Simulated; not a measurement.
System: TiOF₂, space group P4/mmm (No. 123).

The given structure:
```
CELL_PARAMETERS angstrom
3.89891 0.00000 0.00000
0.00000 3.89891 0.00000
0.00000 0.00000 3.66326
ATOMIC_POSITIONS crystal
Ti 0.00000 0.00000 0.00000
O 0.00000 0.00000 0.50000
F 0.50000 0.00000 0.00000
F 0.00000 0.50000 0.00000
```

How it was computed, with an electronic-structure code: Born effective charges by linear response at the zone centre, in units of the proton charge, Cartesian axes of the given cell; DFT, PBEsol, plane waves, PAW. Level: PBEsol, no spin polarisation.

```
            setting   value
periodic directions       3
         potentials     PAW
        wave cutoff  420 eV
             k mesh   6×6×6
```

What does the calculation give for the mean Born effective charge of each atom? The cases: Ti; O; F 1; F 2.

The largest in size is that of Ti, 7.18 e, and the charges add up to 0.00 e. O is the most anisotropic: its diagonal components run from −9.56 to −1.00 e. The Born charge xx, in e, is 4.986 for Ti, −1.001 for O, −3.404 for F 1 and −0.581 for F 2. The Born charge zz, in e, is 11.6 for Ti, −9.6 for O, −1.0 for F 1 and −1.0 for F 2.

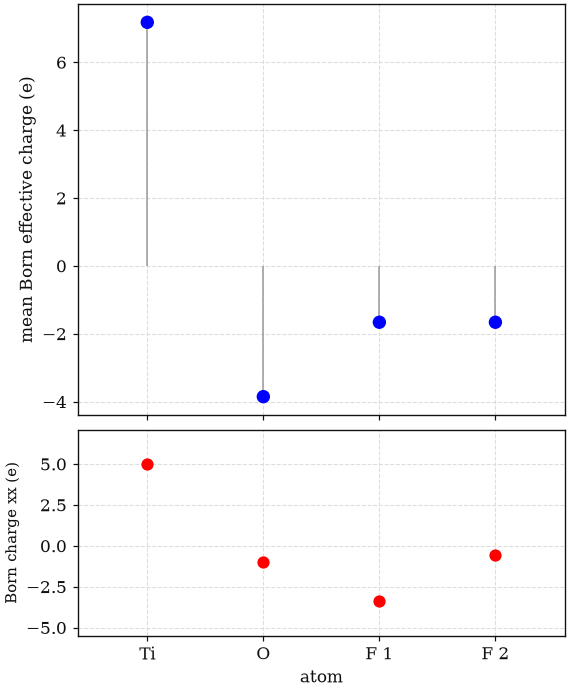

Caveats: response not fully shown to be converged on the k mesh.

Timing: the PBEsol phonon run behind this took 77 s (wall time) on 2 threads of Arm Neoverse V2, with a peak memory of 0.78 GiB. Command: `dft run input.yaml --threads 2 --pin off --max-ram 2211MiB --backend cpu --events-out ev --progress --plain --runs-dir out`. The host was shared with other jobs. The program was a development build.
